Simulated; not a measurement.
## Electronic structure of In$_{2}$Te$_{3}$ in real space

```
In Te
1.0
     4.42028    0.00000    0.00000
     0.00000   13.32314    0.00000
     0.00000    0.00000    6.34753
In Te
4 6
Cartesian
  0.0000 2.1342 1.5214
  2.2101 8.7958 4.6952
  0.0000 11.1889 1.5214
  2.2101 4.5273 4.6952
  0.0000 8.6973 0.1628
  2.2101 2.0358 3.3366
  2.2101 6.6616 2.9801
  0.0000 0.0000 6.1539
  0.0000 4.6258 0.1628
  2.2101 11.2874 3.3366
```

Space group Imm2; a cell that goes back to a database of computed crystals (as listed there, or changed since), not necessarily the ambient phase; started from the database structure prototype, which need not be the ambient phase.

Method: DFT, PBE, plane waves, PAW.

Core electrons are frozen (PAW), and the valence fields are smoothed inside the atomic spheres.

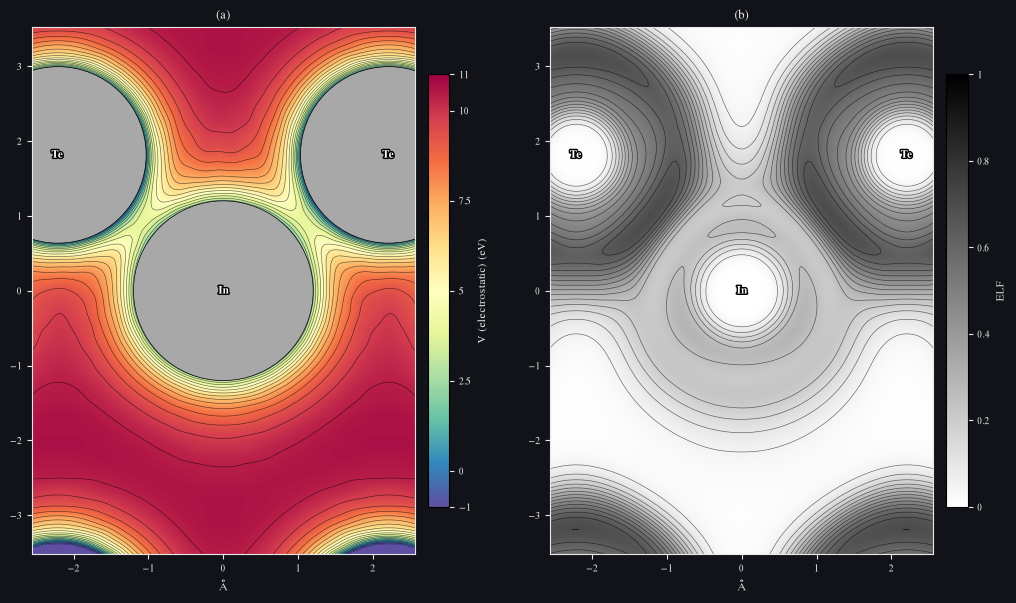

Figure 1. (a) electrostatic potential (local pseudopotential plus Hartree) felt by an electron; (b) electron localisation function on the (010) plane of the conventional cell. Grey discs cover the atomic cores in the potential map.

Q: Describe what can be read from this map.

A: The section cuts through In and Te sites.
In–Te (2.86 Å): the ELF peaks at about 0.70 in the valence shell of Te, 1.3 Å from its nucleus, and is about 0.60 at the midpoint.
Outside the cores the potential energy rises away from the atoms and is highest about 2.5 Å from the nearest atoms; its zero is arbitrary.

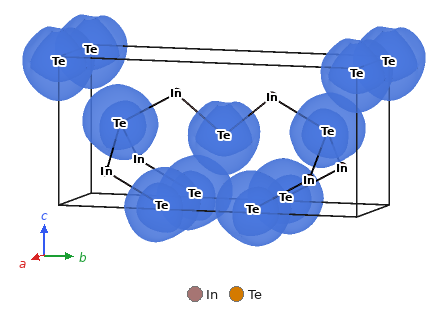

Figure 2. Isosurface of the electron localisation function at 0.55 (blue), seen slightly off an axis. Core shells and regions of very low density are left out. Sticks mark near contacts.

Q: Identify the bonds, lone pairs and shells in this picture.

A: At this value the surface marks out six regions on Te in which the atom's valence shell and bonds are merged, counted in one cell of 10 atoms. Regions shared between cells count once.


In–Te (2.74 Å): the ELF peaks at about 0.65 in the valence shell of Te, 1.3 Å from its nucleus, and is about 0.60 at the midpoint. In–Te (2.84 Å): the ELF peaks at about 0.70 in the valence shell of Te, 1.3 Å from its nucleus, and is about 0.60 at the midpoint.

Cost: the PBE single point behind this (5 atoms in its input) took 9.6 s of wall time on 4 threads of Intel Xeon 6975P-C (Granite Rapids), with a peak memory of 0.85 GiB. Command: `dft run input.yaml --threads 4 --pin off --max-ram 4608MiB --backend cpu --events-out ev --progress --plain --runs-dir out`. The host was shared, and the program was a development build.
